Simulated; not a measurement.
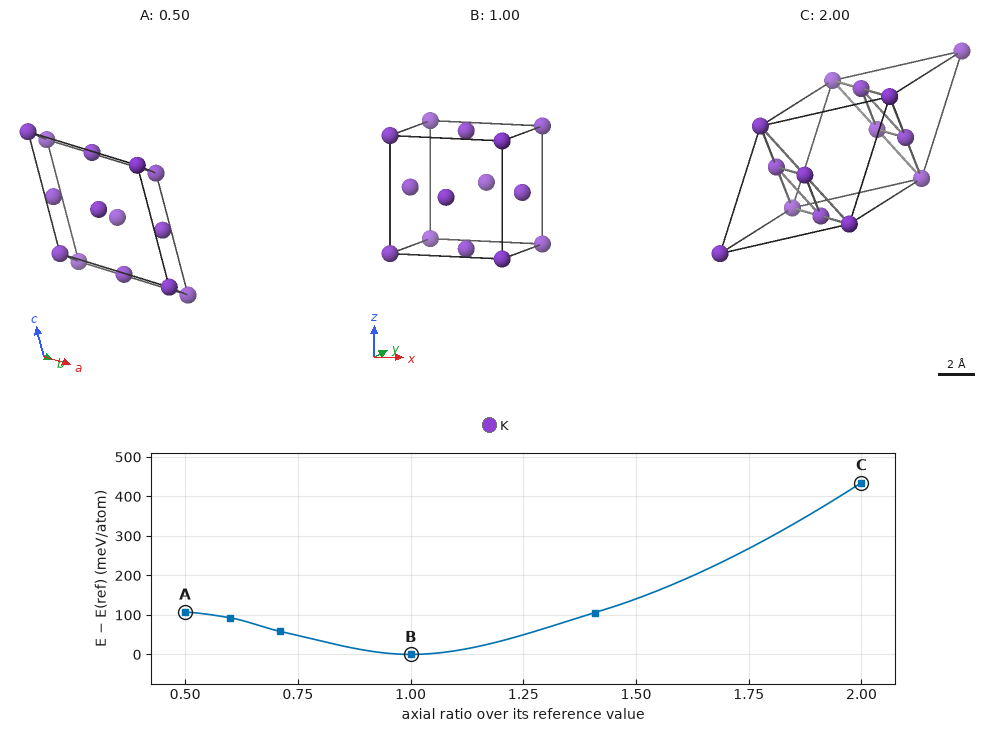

Crystalline K (Fm-3m): the ratio of the cell's length along [111] to its lengths across, counted as 1 for the reference, is changed at fixed volume (a trigonal path), with the atoms kept at their fractional coordinates. x, y and z are the Cartesian axes of the input. The lettered frames are marked on the plot. A ball-and-stick model of the conventional cell (4 times the calculation's cell), seen slightly off an axis. Lengths and directions refer to the drawn axes.

Theory: DFT PBE+D3(BJ), scalar-relativistic, plane waves, PAW. (plane-wave cutoff 420 eV; k-point mesh 14 × 14 × 14; occupations gaussian; smearing width 0.15 eV; no spin polarisation). Energies (free energies at the smearing named) are counted from the cell as listed in its source, which wasn't relaxed.

Question: What does the scan show?

Answer: The lowest computed point lies at the relative ratio 1.00 (0 meV/atom). At the ends of the scan the energy is 107 meV/atom (0.50) and 435 meV/atom (2.00). The distortion takes the space group from Fm-3m to R-3m, except for Pm-3m at 0.50. At the relative ratio 2.00 the cell of the drawing goes a 6.784 → 7.614 Å, b 6.784 → 7.614 Å, c 6.784 → 7.614 Å, α 90.0° → 60.0°, β 90.0° → 60.0°, γ 90.0° → 60.0°.

The computed points:

```csv
axial ratio over its reference value,E − E(ref) (meV/atom)
0.50,107
0.60,93
0.71,58
1.00,0
1.41,106
2.00,435
```

Cost: 6 of the runs behind this (PBE+D3(BJ) single point) took 2.4 to 7.7 s of wall time each (median 6 s), on one thread (processor not recorded). The program was a development build.
